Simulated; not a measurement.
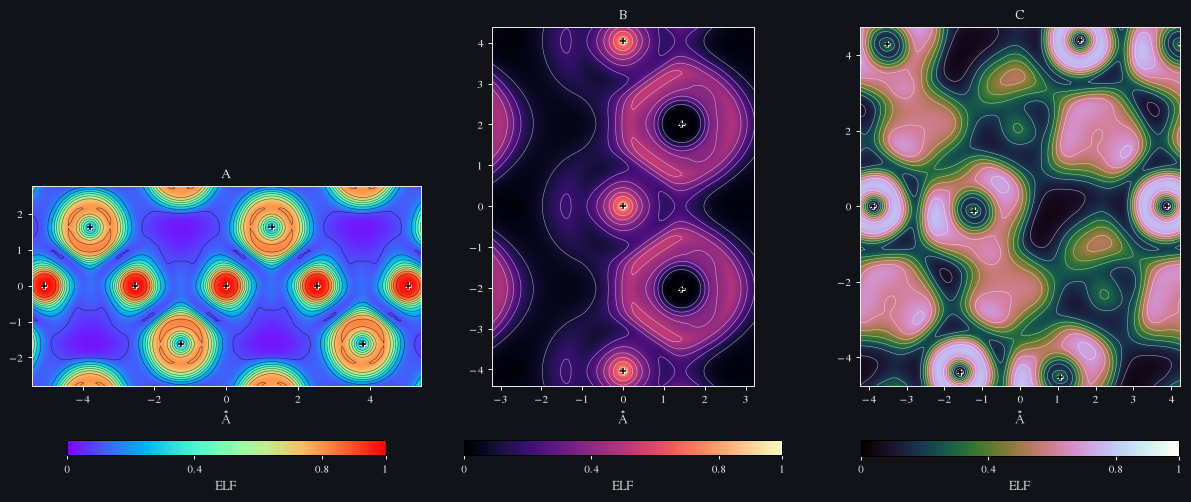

The electron localisation function of 3 systems, each on a plane through atoms (crosses mark nuclei in the plane).

These are results of DFT PBEsol, scalar-relativistic, plane waves, PAW, not measurements.

System 1: CoO, the (110) plane of the cell of the magnetic structure. Space group P6₃/mmc; started from the nickel arsenide prototype, which need not be the ambient phase; computed pressure about 6 GPa in this cell; spin-polarised.

System 2: NiGe, the (011) plane of the conventional cell. Space group F-43m; started from the zinc blende prototype, which need not be the ambient phase; computed pressure about −14 GPa in this cell; the program warned that a starting moment wasn't kept; spin-polarised, but the moments vanished.

```cif
data_structure
_symmetry_space_group_name_H-M 'P 1'
_symmetry_Int_Tables_number 1
_cell_length_a 5.7212
_cell_length_b 5.7212
_cell_length_c 5.7212
_cell_angle_alpha 90.000
_cell_angle_beta 90.000
_cell_angle_gamma 90.000
_cell_volume 187.27
loop_
_atom_site_label
_atom_site_type_symbol
_atom_site_fract_x
_atom_site_fract_y
_atom_site_fract_z
_atom_site_occupancy
Ni1 Ni 0.50000 0.50000 0.00000 1
Ni2 Ni 0.00000 0.50000 0.50000 1
Ni3 Ni 0.00000 0.00000 0.00000 1
Ni4 Ni 0.50000 0.00000 0.50000 1
Ge1 Ge 0.25000 0.75000 0.25000 1
Ge2 Ge 0.75000 0.75000 0.75000 1
Ge3 Ge 0.75000 0.25000 0.25000 1
Ge4 Ge 0.25000 0.25000 0.75000 1
```

System 3: NbAs2, the (110) plane of the conventional cell. Space group C2/m.

```
Nb As
1.0
     9.33305    0.00000    0.00000
     0.00000    3.36132    0.00000
    -3.81368    0.00000    6.77301
Nb As
4 8
Direct
  0.84317 0.50000 0.30438
  0.15683 0.50000 0.69562
  0.34317 0.00000 0.30438
  0.65683 0.00000 0.69562
  0.64118 0.00000 0.02828
  0.35882 0.00000 0.97172
  0.09482 0.00000 0.39180
  0.90518 0.00000 0.60820
  0.14118 0.50000 0.02828
  0.85882 0.50000 0.97172
  0.59482 0.50000 0.39180
  0.40518 0.50000 0.60820
```

Question: Match each panel to its system.

Answer: Panel A is system 1, CoO: the plane holds Co and O. Co–O (2.06 Å): the ELF peaks at about 0.80 in the valence shell of O, 0.6 Å from its nucleus, and is about 0.15 at the midpoint (no localised pair shows between them). Panel B is system 2, NiGe: the plane holds Ni and Ge. Ni–Ge (2.48 Å): the ELF reaches about 0.55 near the midpoint. Panel C is system 3, NbAs2: the plane holds Nb and As. Nb–As (2.66 Å): the ELF is about 0.50 at the midpoint.

Time and hardware: 3 timed runs behind this (PBEsol single point; inputs of 2 to 12 atoms) took 56 to 88 s of wall time each, on one thread of Arm Neoverse V1 or Intel Xeon 6975P-C (Granite Rapids). Launch command: `dft run input.yaml --threads 1 --pin off --max-ram 2560MiB --backend cpu --events-out ev --progress --plain --runs-dir out`. The hosts were shared, and the program was a development build.
